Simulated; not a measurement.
# Na2Te: element swaps in one structure

What happens to the structure of Na2Te under Na → Li, Te → O; Na → Rb? Each swap replaces an element on all its sites; cell and atoms are relaxed again.

The COD entry's cell or inner coordinates are ideal or old and differ from later refinements, so a difference from it is no clean test against experiment.

Program: an electronic-structure code. Level of theory: DFT r2SCAN, scalar-relativistic, plane waves, PAW. These are calculated values, not measurements.

1 further run of the same task is left out (set aside as unsound or not needed). Runs told in other sessions of the task aren't counted.

## 1. The starting structure

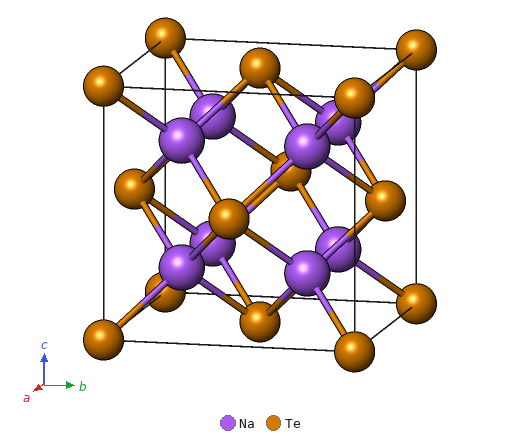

Start, viewed slightly off an axis; sodium purple, tellurium orange. Atoms on the faces are drawn again on the opposite ones. The cell drawn here is the conventional one.

As a file:

```
CELL_PARAMETERS angstrom
0.00000 3.63926 3.63926
3.63926 0.00000 3.63926
3.63926 3.63926 0.00000
ATOMIC_POSITIONS crystal
Na 0.25000 0.25000 0.25000
Na 0.75000 0.75000 0.75000
Te 0.00000 0.00000 0.00000
```

It is the result of an earlier relaxation at this level (volume 32.13 Å³/atom; gap on the mesh: 2.67 eV).

## 2. Band edges over the zone

Input file input.yaml:

```yaml
crystal:
  lattice:
    - [0.0, 3.6392600853, 3.6392600853]
    - [3.6392600853, 0.0, 3.6392600853]
    - [3.6392600853, 3.6392600853, 0.0]
  atoms:
    - { symbol: Na, position: [0.25, 0.25, 0.25] }
    - { symbol: Na, position: [0.75, 0.75, 0.75] }
    - { symbol: Te, position: [0.0, 0.0, 0.0] }
basis:
  ecutwfc: 500
kpoints:
  mp_grid: { grid: [6, 6, 6] }
  band_path: { path: [VBM, CBM], npoints: 2 }
hamiltonian:
  xc: r2scan
scf:
  occupations: { method: gaussian, width: 0.02 }
output:
  forces: true
  stress: true
  eigenvalues: true
checkpoint:
  read: start.run
  write: ck
  compress: false
  write_wavefunctions: false
  write_every: 100000
```

Started as:

```sh
dft run input.yaml --threads 1 --pin off --max-ram 2560MiB --backend cpu --events-out ev --progress --plain --runs-dir out
```

The log of the run, cut to the lines that bear on the results:

```text
[...]
SCF converged after 2 iterations
Free energy (F): -9975.435175 eV
[...]
E sigma→0 (E₀):  -9975.435175 eV
Fermi energy:    3.906280 eV
[...]
--- Forces (eV/Å), atoms counted from 1 ---
  atom   1  Na     0.00000000    -0.00000000     0.00000000
  atom   2  Na     0.00000000     0.00000000    -0.00000000
  atom   3  Te     0.00000000     0.00000000     0.00000000
[...]
--- Stress (GPa, compression-positive) ---
        0.001919       0.000000      -0.000000
        0.000000       0.001919       0.000000
       -0.000000      -0.000000       0.001919
  P = ⅓ Tr σ = 0.0019 GPa (0.019 kbar)
--- Band table (eV; the first three rows and the last of 16) ---
  k-point 0: bands = ["-50.7579", "-50.7554", "-32.7154", "-32.7154", "-32.7154", "-32.7076", "-32.7076", "-21.1791", "-21.1791", "-21.1791", "-21.1613", "-21.1613", "-21.1613", "-6.8669", "2.5722", "2.5722", "2.5722", "5.2402", "8.8918", "8.8918", "8.8918"]
[...]
```

Wall time 11 s (1 thread of Arm Neoverse V2, shared host); peak memory 0.6 GiB.

start.run is the saved state of the run that this one goes on from.

bands.tsv puts the valence top at k = (0.000, 0.000, 0.000) and the conduction bottom at (0.000, 0.000, 0.000) (fractions of the reciprocal vectors), 2.668 eV apart.

## 3. Swap Na → Li, Te → O

Li2O starts from the relaxed positions of Na2Te, with all lengths scaled by 0.776, a guess from tabulated radii.

## 4. A first look at the start (Li2O)

Input file input.yaml:

```yaml
crystal:
  lattice:
    - [0.0, 2.8244136246, 2.8244136246]
    - [2.8244136246, 0.0, 2.8244136246]
    - [2.8244136246, 2.8244136246, 0.0]
  atoms:
    - { symbol: Li, position: [0.25, 0.25, 0.25] }
    - { symbol: Li, position: [0.75, 0.75, 0.75] }
    - { symbol: O, position: [0.0, 0.0, 0.0] }
basis:
  ecutwfc: 500
kpoints:
  mp_grid: { grid: [6, 6, 6] }
hamiltonian:
  xc: r2scan
scf:
  occupations: { method: gaussian, width: 0.1 }
output:
  forces: true
  stress: true
  eigenvalues: true
```

Started as:

```sh
dft run input.yaml --threads 1 --pin off --max-ram 2560MiB --backend cpu --events-out ev --progress --plain --runs-dir out
```

The log of the run, cut to the lines that bear on the results:

```text
Warning: RAYON_NUM_THREADS=1 ignored (pool sized by the plan → 1); use --threads N
[...]
Pseudopotentials: kind: paw
Pseudopotential: Li, paw, valence charge 3, recommended cutoff 500 eV (meta_gga), Li.paw
Pseudopotential: O, paw, valence charge 6, recommended cutoff 500 eV (meta_gga), O.paw
Functional definition: r2SCAN
[...]
Crystal: 3 atoms, lattice volume = 45.062 Å³
[...]
  atom   2  Li    -0.00000000    -0.00000000    -0.00000000
  atom   3  O     -0.00000000    -0.00000000    -0.00000000
[...]
--- Stress (GPa, compression-positive) ---
      -16.247419      -0.000000       0.000000
        0.000000     -16.247419       0.000000
       -0.000000      -0.000000     -16.247419
  P = ⅓ Tr σ = -16.2474 GPa (-162.474 kbar)
--- Band table (eV; the first three rows and the last of 16) ---
  k-point 0: bands = ["-46.3795", "-46.3416", "-15.9262", "-0.2977", "-0.2977", "-0.2977", "2.2284", "9.3416", "9.3416", "9.3416"]
[...]
```

It took 1.7 s on 1 thread of Arm Neoverse V2, shared host; peak memory 0.37 GiB.

The probe gives pressure -16.2 GPa, largest force 0.00 eV/Å, gap on this mesh 2.53 eV. With stress or forces this large, a rough relaxation on a coarse mesh goes ahead of the careful one.

[end of part 1 of 4]
